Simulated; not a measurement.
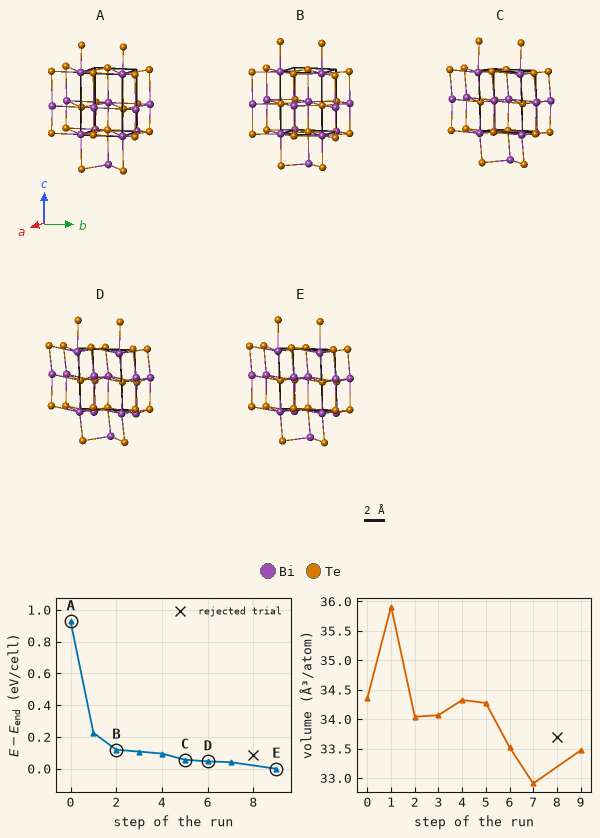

Frames of a relaxation of crystalline BiTe (set up in P-1), marked on the history of the run. The picture is a ball-and-stick view of the cell of the calculation, seen slightly off an axis.

Case: a zone-boundary wave of random shape, sigma 0.25 Å; relaxed back.

The calculation used DFT PBE, scalar-relativistic, plane waves, PAW. Settings: plane-wave cutoff 420 eV; k-point mesh 8 × 8 × 6; occupations gaussian; smearing width 0.15 eV; no spin polarisation; cell and atoms relaxed; force threshold 0.01 eV/Å; at most 80 steps.

**Describe the path.**

The run was cut off at its time limit before the relaxation converged, so the last structure is only a point on the way. The largest moves relative to the cell, 0.38 Å, are those of Bi atoms. By element the largest moves are Bi 0.38 Å, Te 0.27 Å. Cell: a 4.598 → 4.590 Å (−0.2 %), b 4.598 → 4.614 Å (+0.3 %), c 6.502 → 6.477 Å (−0.4 %), β 90.0° → 77.5°. Volume −2.6 %. Among the contacts that change: Bi–Te 2.841 → 3.279 Å, Bi–Te 3.687 → 3.255 Å, Bi–Te 2.941 → 3.179 Å, Bi–Te 3.634 → 3.398 Å. Bond angles that change, for instance: Te–Bi–Te 102.0° → 93.1°, Bi–Te–Bi 102.0° → 93.1°, Te–Bi–Te 79.1° → 85.2°. The space group stays P-1 (No. 2). The energy falls by 0.928 eV per cell of the calculation in 8 accepted moves (9 points after the start). The largest force component goes from 1.6 to 0.039 eV/Å. The pressure goes from 6.25 to −0.15 GPa. The line search rejected the trial step at point 8 of the run, counted from 0. From step 0 to 2: Te atoms move most (0.41 Å), volume −0.9 %, energy −0.809 eV per cell of the calculation. From step 2 to 5: Bi atoms move most (0.28 Å), volume +0.7 %, energy −62.6 meV per cell of the calculation. From step 5 to 6: Bi atoms move most (0.18 Å), volume −2.2 %, energy −10.7 meV per cell of the calculation. From step 6 to 9: Bi atoms move most (0.16 Å), volume −0.2 %, energy −46.3 meV per cell of the calculation.

```tsv
step	E − E(0), meV/atom	largest force component, eV/Å	pressure, GPa	volume, Å³/atom	note
0	0.00	1.5933	6.25	34.366	
1	-175.45	0.3015	-0.56	35.913	
2	-202.18	0.1167	0.68	34.042	
3	-205.09	0.0752	0.42	34.069	
4	-208.20	0.0468	-0.20	34.326	
5	-217.84	0.1438	-0.96	34.276	
6	-220.51	0.1777	-0.70	33.524	
7	-221.73	0.1380	0.69	32.909	
8	-210.84	0.3173	0.42	33.699	rejected
9	-232.08	0.0389	-0.15	33.471
```

Run time: the PBE cell relaxation behind this (4 atoms in its input) was stopped at its time limit after 15 min of wall time on one thread of AMD EPYC (Zen 3), with a peak memory of 0.93 GiB. The command was `dft run input.yaml --threads 1 --pin off --max-ram 2560MiB --backend cpu --events-out ev --progress --plain --runs-dir out`. The host was shared, so the time is rough. The program was a development build.
